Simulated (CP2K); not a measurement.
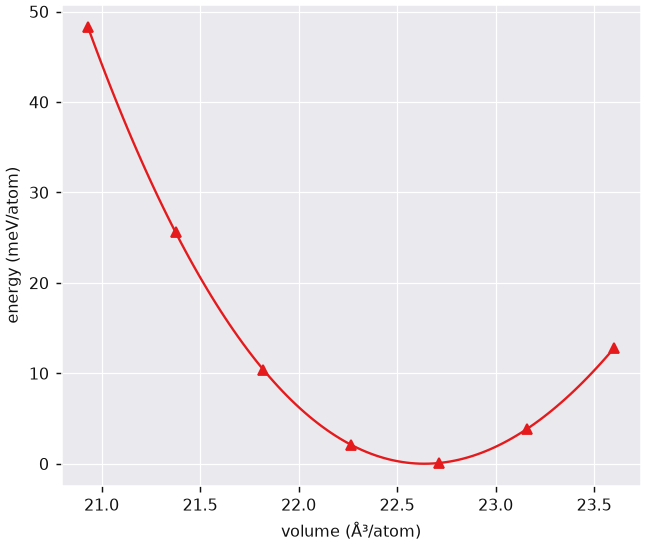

The plot gives the computed energy against volume for C, space group P6/mmm (No. 191).

Structure:
```
C
1.0
     2.45617    0.00000    0.00000
    -1.22809    2.12711    0.00000
     0.00000    0.00000    8.52380
C
2
Direct
  0.66667 0.33333 0.00000
  0.33333 0.66667 0.00000
```

How it was computed, with CP2K 2026.2: DFT in Gaussian orbitals with a plane-wave density, no spin polarisation; energies at scaled volumes of the given cell, shape and fractions fixed, counted from the fit's minimum, third-order Birch-Murnaghan fit. Level: PBE.

- k mesh: 12×12×3
- occupations: Fermi–Dirac
- smearing width: 0.05 eV
- potentials: GTH PBE with UZH TZVP basis
- density cutoff: 6123 eV
- program settings: ngrids 5, basis sets C TZVP-MOLOPT-PBE-GTH-q4, cutoff ry 450 Ry, rel cutoff ry 60 Ry

From this curve and the settings, what does the calculation give for the pressure at the same points?

The pressure falls from 9.62 GPa at volume 20.93 Å³/atom to −4.13 GPa at 23.60 Å³/atom, and changes sign near 22.64 Å³/atom.

```
volume (Å³/atom)  pressure (GPa)
           20.93            9.62
           21.38            6.78
           21.82            4.19
           22.27            1.82
           22.71           -0.34
           23.16           -2.32
           23.60           -4.13
```

Limits of the calculation: the atomic fractions, and in a volume scan the shape, are frozen while scaling, which makes layered, chain and framework solids too stiff.

Timing: the PBE equation of state behind this (2 atoms in its input) took 84 s on one thread of Intel Xeon 6975P-C (Granite Rapids). The host was shared with other jobs.
